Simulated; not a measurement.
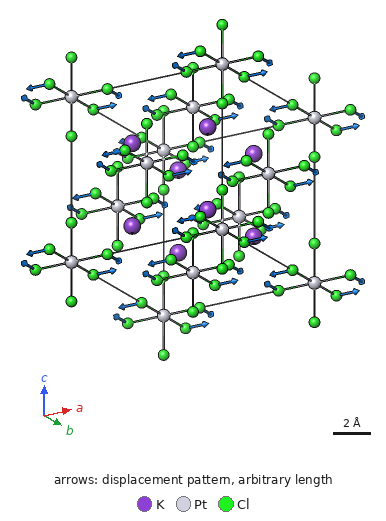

One vibrational mode of solid K2PtCl6 at the zone centre. Displacements are drawn as blue arrows; their common scale and sign are arbitrary. Style: ball-and-stick. Shown: the conventional cell (4 times the calculation's cell), from a free direction. Lengths and directions refer to the drawn axes. Only the shorter bonds are drawn.

The calculation used an electronic-structure code, DFT PBEsol, scalar-relativistic, plane waves, PAW.

The input:
```yaml
crystal:
  lattice:
    - [0.0, 4.8615723503, 4.8615723503]
    - [4.8615723503, 0.0, 4.8615723503]
    - [4.8615723503, 4.8615723503, 0.0]
  atoms:
    - { symbol: K, position: [0.25, 0.25, 0.25] }
    - { symbol: K, position: [0.75, 0.75, 0.75] }
    - { symbol: Pt, position: [0.0, 0.0, 0.0] }
    - { symbol: Cl, position: [0.7616513467, 0.2383486533, 0.2383486533] }
    - { symbol: Cl, position: [0.2383486533, 0.7616513467, 0.2383486533] }
    - { symbol: Cl, position: [0.2383486533, 0.7616513467, 0.7616513467] }
    - { symbol: Cl, position: [0.7616513467, 0.2383486533, 0.7616513467] }
    - { symbol: Cl, position: [0.2383486533, 0.2383486533, 0.7616513467] }
    - { symbol: Cl, position: [0.7616513467, 0.7616513467, 0.2383486533] }
basis:
  ecutwfc: 420
kpoints:
  mp_grid: { grid: [6, 6, 6] }
hamiltonian:
  xc: pbesol
scf:
  occupations: { method: gaussian, width: 0.05 }
output:
  eigenvalues: true
phonons:
  method: fd
  supercell: [1, 1, 1]
  amplitude: 0.02
  eigenvectors: true
  dielectric: false
```

Run as
```bash
dft run input.yaml --threads 2 --pin off --max-ram 5120MiB --backend cpu --events-out ev --progress --plain --runs-dir out
```

Frequencies are those without the non-analytic (LO–TO) term.

Describe the mode and give its frequency.

This is the T₂g mode (triply degenerate; one member of the set is drawn) at 152 cm⁻¹, optical level 5 of 9, counted from below (1 lower level is imaginary, so the structure is unstable), Raman-active by symmetry. The Pt atoms stay at rest; atoms of one kind move against one another, with no net shift of any sublattice.

Run time: the PBEsol phonon run behind this took 88 s of wall time on 2 threads of Arm Neoverse V2, with a peak memory of 0.85 GiB. The host was shared with other jobs. The program was a development build.
